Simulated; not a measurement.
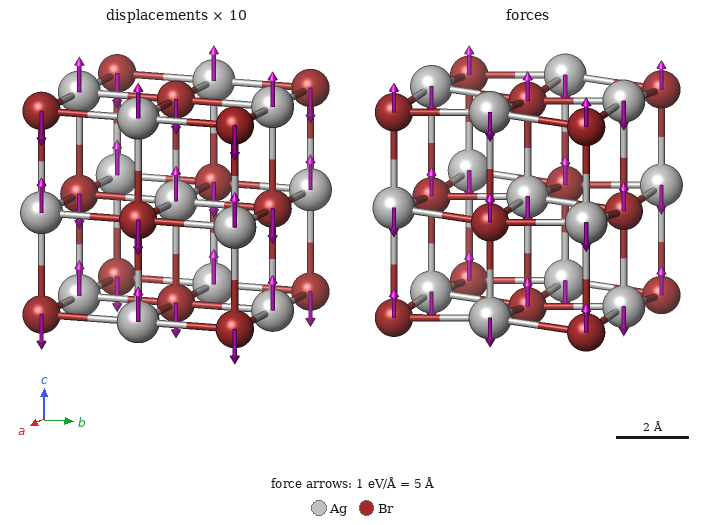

Left: a symmetric starting cell of AgBr, with purple arrows for the displacements applied to it (without the part that the change of the cell carries along). Right: the displaced structure with the computed forces. Besides, the cell is strained by +1.0 % along c and −0.5 % across it (volume −0.1 %). The picture is a ball-and-stick view of the conventional cell (4 times the calculation's cell), seen slightly off an axis. Lengths and directions refer to the drawn axes.

The calculation used an electronic-structure code, DFT PBEsol, scalar-relativistic, plane waves, PAW. (plane-wave cutoff 420 eV; k-point mesh 10 × 10 × 10; occupations gaussian; smearing width 0.05 eV; no spin polarisation)

Question: How do the forces relate to the distortion?

Answer: Atoms are displaced by 0.10 Å relative to the cell: Ag 0.10 Å along +c, Br 0.10 Å along −c. No relaxation follows. The starting cell wasn't computed here and needn't be at equilibrium, so the pressure needn't be due to the change alone. The pressure is −1.7 GPa (not all of it need come from the change, since the unchanged cell can be under pressure at this level too). The principal stresses (compression positive) are −0.9 GPa along c and −2.2 GPa across it. The largest forces, 0.17 eV/Å, act on Ag and Br; on the Ag atom it points along −c. The forces point straight back along the displacements (cosine −1.00). Among the bonded contacts that change: Ag–Br 2.886 → 2.712 to 3.116 Å. The space group (tolerance 0.01 Å) goes from Fm-3m (No. 225) to I4mm (No. 107).

Run time: the PBEsol single point behind this (2 atoms in its input) took 17 s on one thread (processor not recorded). Launch command: `dft run input.yaml --threads 1 --pin off --max-ram 1331MiB --backend cpu --events-out ev --progress --plain --runs-dir out`. The program was a development build.
